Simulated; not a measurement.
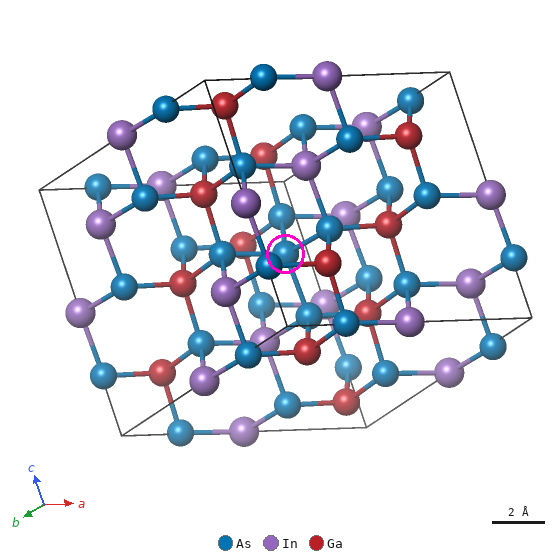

The crystal in a ball-and-stick representation, seen from a general direction. The parallelepiped is the supercell. The host is InGaAs$_{2}$, in a cell of 32 sites, and the cell is neutral. A ring marks the defect's site.

Identify the point defect.

Answer. Arsenic on an indium site (an antisite). It is bonded to four As in a distorted tetrahedral arrangement at about 2.6 Å.

The atoms were relaxed in the host's cell with DFT PBE, scalar-relativistic, plane waves, PAW.

The PBE relaxation behind this (32 atoms in its input) needed 4.5 min on 4 threads of Arm Neoverse V1, with a peak memory of 4.6 GiB. The machine was shared, so the time is rough. The program was a development build.
